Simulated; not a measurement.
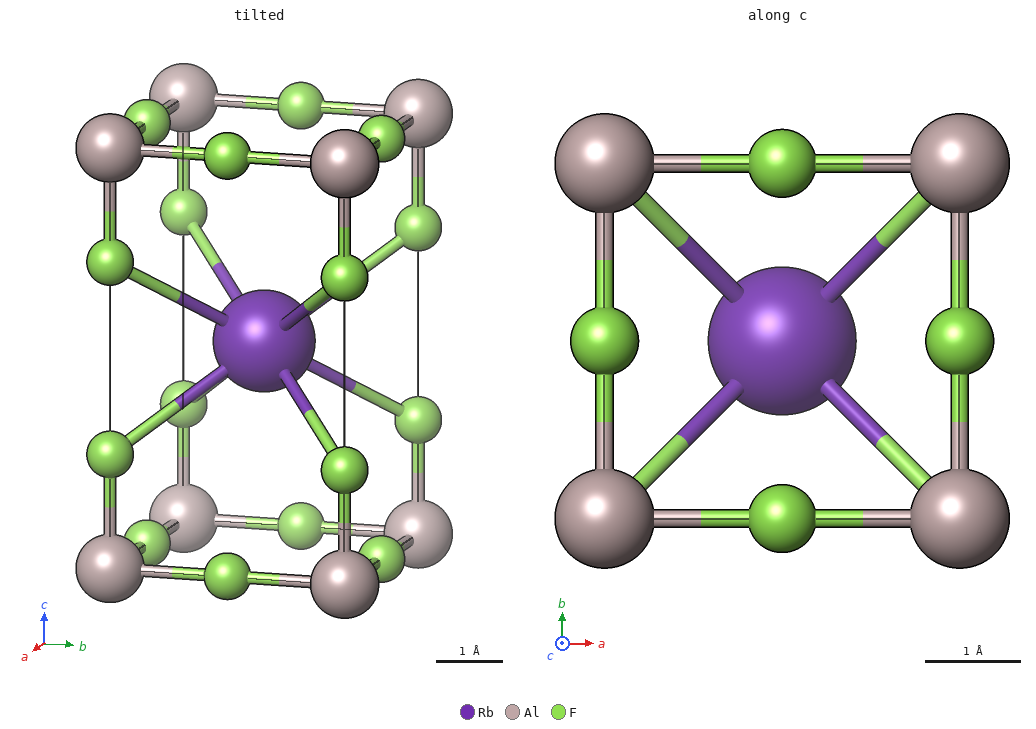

Ball-and-stick representation of a periodic structure, projected slightly off an axis and along the c axis. The parallelepiped is the conventional unit cell.

What can be read from this drawing?

Formula: RbAlF4. The symmetry is that of P4/mmm (No. 123), on a primitive tetragonal lattice. In the cell are 1 Rb, 1 Al, 4 F, which makes 1 formula unit. The Rb atoms are each bonded to eight F in a distorted cubic arrangement at about 3.1 Å. Each Al has six F in an octahedral arrangement at about 1.8 to 1.9 Å. F takes two kinds of site: 2f with two Al in a linear arrangement at about 1.9 Å; 2g with four Rb and one Al (about 3.1 Å to Rb, 1.8 Å to Al). With all bonds counted the structure is a three-dimensional framework. Leaving out the bonds to Rb, what remains is AlF4 layers parallel to (001).

The cell started as a structure based on an entry of the Crystallography Open Database. It was relaxed at fixed volume with DFT PBE, scalar-relativistic, plane waves, PAW.

Run time: the PBE fixed-volume relaxation behind this (6 atoms in its input) needed 20 s of wall time on one thread of Arm Neoverse V2, with a peak memory of 0.37 GiB. The host was shared, so the time is rough. The program was a development build.
